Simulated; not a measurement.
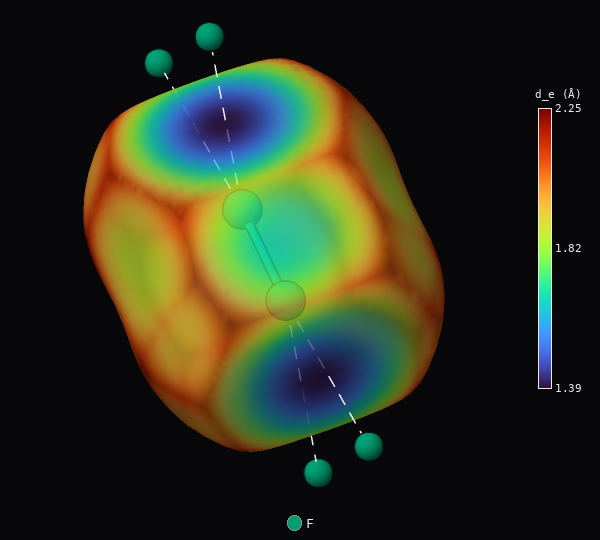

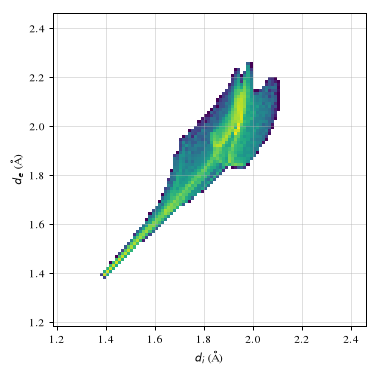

Hirshfeld surface computed for the F$_{2}$ molecule in F in space group Cmce, coloured by d_e. Dashed lines lead to the closest neighbours outside. The second picture is its fingerprint plot, coloured by area on a logarithmic scale (dark little, yellow much).

The surface is where the fragment's share of the procrystal density (the sum of the densities of spherically averaged neutral Hartree-Fock atoms) equals one half. d_i and d_e are the distances from the surface to the nearest nucleus inside and outside. Van der Waals radii (Alvarez): F 1.46 Å.

The cell is taken from the end point of a relaxation with DFT PBEsol, scalar-relativistic, plane waves, PAW.

Space group Cmce (No. 64). a = 6.571 Å, b = 3.660 Å, c = 6.690 Å, α = 90.00°, β = 90.00°, γ = 90.00°
```json
{"atom": "F", "site": "8f", "symmetry": "m..", "x": "0.0000", "y": "0.5854", "z": "0.5938"}
```

### Which contact with the surroundings is the closest relative to the atoms' sizes?

F···F at 2.78 Å, 95 % of the sum of the van der Waals radii.

### How is the surface shared among contacts (both directions of a pair summed)?

F···F 100 %.

### Give the size and shape of the surface.

It encloses about 38.2 Å³, has an area of about 58 Å² and a globularity of 0.94 (1 for a sphere).

### Where does the fingerprint reach closest to the origin?

The smallest d_i + d_e is about 2.8 Å, which belongs to the shortest contact, F···F at 2.78 Å; d_e runs from 1.39 to 2.25 Å.

The PBEsol cell relaxation behind this (4 atoms in its input) took 4.5 s on one thread (processor not recorded). The program was a development build.
